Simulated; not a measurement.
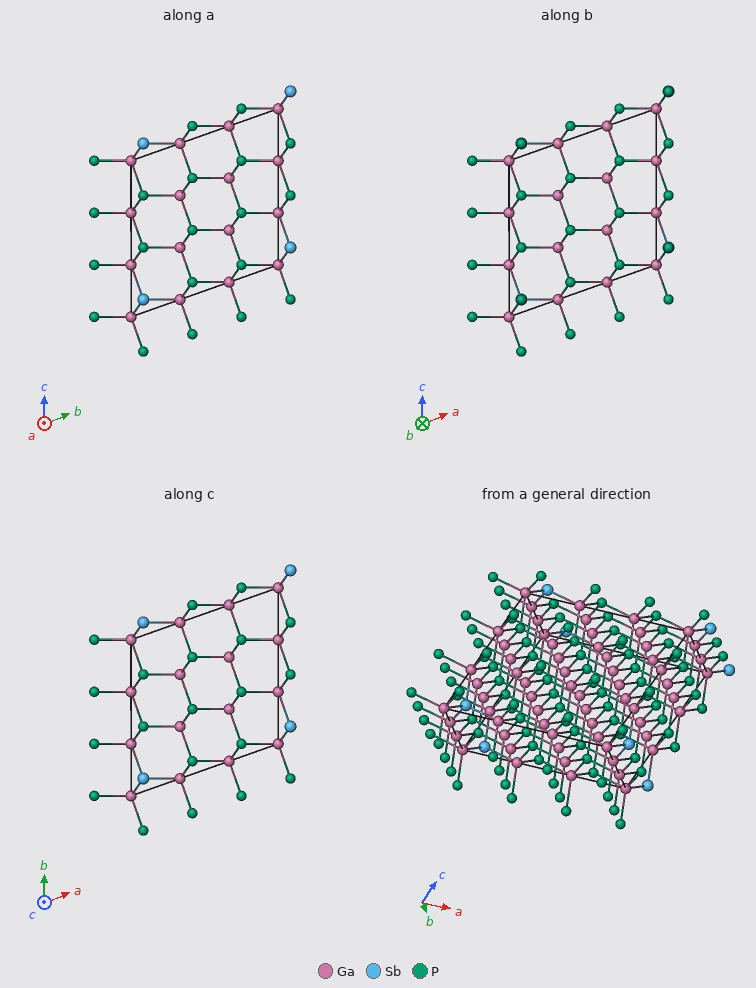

View along the a axis, along the b axis, along the c axis and from a general direction, drawn as a ball-and-stick model. Lines trace the edges of the simulation cell. A few atoms beyond the faces are included.

The cell is given by a = 11.56 Å, b = 11.56 Å, c = 11.56 Å, α = 60.00°, β = 60.00°, γ = 60.00°.

The composition is Ga27SbP26.

**To which lattice type does it belong?**

Face-centred cubic.

**What is the coordination of P?**

Four Ga in a tetrahedral arrangement at about 2.4 Å.

**What lies around Sb?**

Each Sb has four Ga in a tetrahedral arrangement at about 2.4 Å.

**How far does the bonding extend?**

The bonds build a three-dimensional framework.

Provenance: a structure as deposited in the Crystallography Open Database, repeated into a supercell with a point defect put in. Earlier steps of the study may have refined or changed the cell and positions. An electronic-structure calculation with the program was run on it.

At this level of theory the cell isn't at rest (compressed, at 4 GPa and force components up to 1.6 eV/Å), so its distances can differ from those at equilibrium, the more so the softer the solid.

Timing: a run of the calculation behind this (54 atoms in its input) needed 42 s on 4 threads of Arm Neoverse V1, with a peak memory of 4.8 GiB. Command: `dft run input.yaml --threads 4 --pin off --max-ram 8192MiB --backend cpu --events-out ev --progress --plain --runs-dir out`. The host was shared, so the time is rough. The program was a development build.
